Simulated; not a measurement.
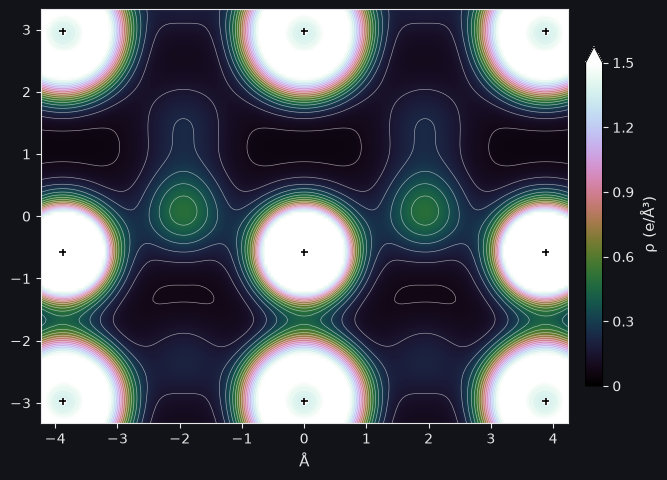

The valence electron density on a plane through atoms (crosses mark nuclei in the plane).

Method: DFT LDA, plane waves, PAW.

Candidates:
A. La2O3, a = 3.88 Å, b = 3.88 Å, c = 5.95 Å, α = 90.00°, β = 90.00°, γ = 120.00°. Space group P-3m1; a cell that goes back to a database of computed crystals (as listed there, or changed since), not necessarily the ambient phase.
B. La, a = 3.75 Å, b = 3.75 Å, c = 6.07 Å, α = 90.00°, β = 90.00°, γ = 120.00°. Space group P6₃/mmc.

Q: Which system is this?

A: Candidate A: La2O3 on the (010) plane of the conventional cell, which holds La and O. La–O (2.40 Å): ρ is about 0.48 e/Å³ halfway, with its minimum of 0.43 e/Å³ about 1.3 Å from La.

Of two timed runs behind this (inputs of 2 to 5 atoms), the shorter took 6.7 s of wall time and the longer 2.1 min, on one thread of Arm Neoverse V1 or Arm Neoverse V2. The hosts were shared, and the program was a development build.
